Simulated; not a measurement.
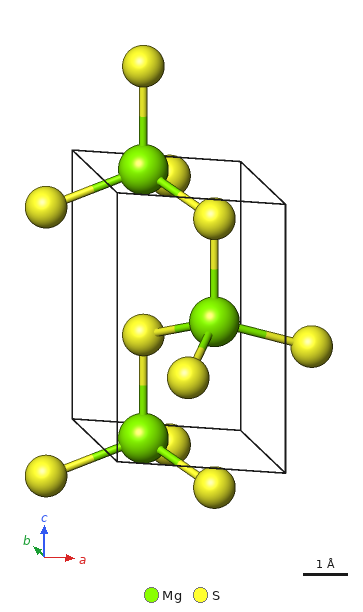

This is a symmetric starting cell of MgS. The picture is a ball-and-stick view of the cell of the calculation, seen slightly off an axis.

Level of theory: DFT LDA, scalar-relativistic, plane waves, PAW. Settings: plane-wave cutoff 420 eV; k-point mesh 6 × 6 × 4; occupations gaussian; smearing width 0.02 eV; no spin polarisation.

The variant: All lengths are scaled by +4.2 % (volume +13.2 %), the atoms keeping their fractional coordinates. No relaxation follows. The starting cell wasn't computed here and needn't be at equilibrium, so the pressure needn't be due to the change alone.

Question: What is the effect?

Answer: The pressure is −7.1 GPa (not all of it need come from the change, since the unchanged cell can be under pressure at this level too). The principal stresses (compression positive) are −7.0 GPa along c and −7.2 GPa across it. The largest forces, 0.061 eV/Å, act on Mg and S. Near-neighbour distances before and after: Mg–S 2.467 → 2.571 Å, Mg–S 2.447 → 2.551 Å. The space group stays P6_3mc (No. 186).

Drawn alike, the variant:

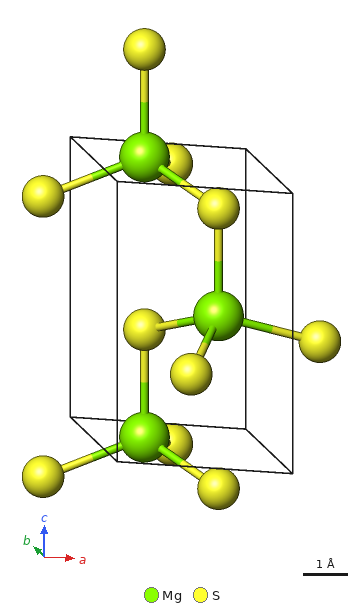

Run time: the LDA single point behind this (4 atoms in its input) took 7.3 s of wall time on one thread (processor not recorded). Command: `dft run input.yaml --threads 1 --pin off --max-ram 1331MiB --backend cpu --events-out ev --progress --plain --runs-dir out`. The program was a development build.
